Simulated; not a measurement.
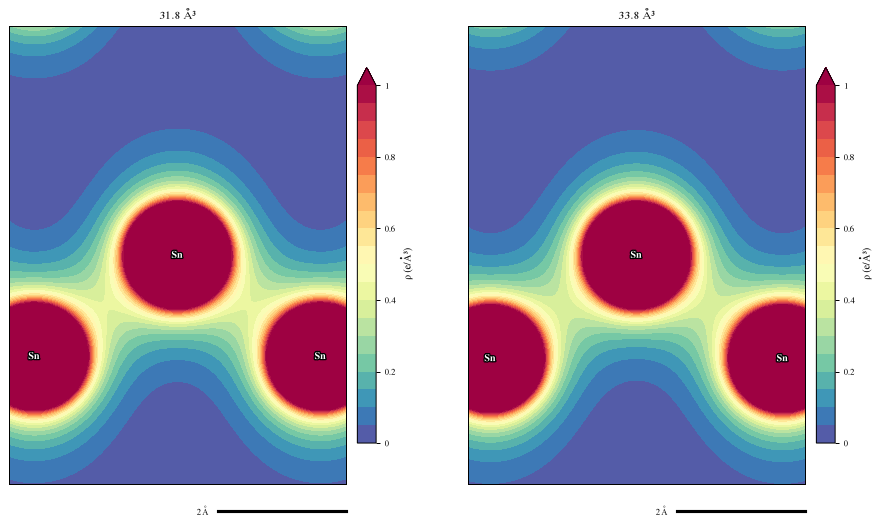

Sn. The valence electron density of cells scaled evenly to different volumes (given per atom above each panel), on the (11̄0) plane of each (indices in the axes of the cell below), at one length scale and on one colour scale.

Theory: Kohn-Sham DFT of a periodic cell, PBE, built-in PAW.

In a PAW calculation such maps are meaningful between the atoms, not at the nuclei.

The largest cell:

```xyz
2
Lattice="0.0000 3.2333 3.2333 3.2333 0.0000 3.2333 3.2333 3.2333 0.0000" Properties=species:S:1:pos:R:3 pbc="T T T"
Sn    4.8500    4.8500    4.8500
Sn    3.2333    3.2333    3.2333
```

| volume (Å³/atom) | Sn–Sn contact in the plane (Å) | ρ at its midpoint (e/Å³) | pressure (GPa) | 
| --- | --- | --- | --- |
| 31.77 | 2.743 | 0.403 | 7.6 | 
| 33.13 | 2.781 | ? | ? | 
| 33.80 | 2.800 | 0.372 | 3.8 | 

Question: What values belong in the row with question marks?

Answer: Over the known rows ln ρ falls by 1.40 per Å of Sn–Sn distance (the line through the two), which gives 0.382 e/Å³ at 2.781 Å; the calculation gives 0.382 e/Å³. For the pressure, a straight line in volume between the neighbouring rows gives 5.1 GPa; the calculation gives 5.0.

Time and hardware: 3 timed runs behind this (PBE single point; inputs of 2 atoms) took 1.5 to 2.2 s of wall time each, on one thread of Intel Xeon at 2.3 GHz. Launch command: `dft run input.yaml --threads 1 --pin off --max-ram 3584MiB --backend cpu --events-out ev --progress --plain --runs-dir out`. The hosts were shared, and the program was a development build.
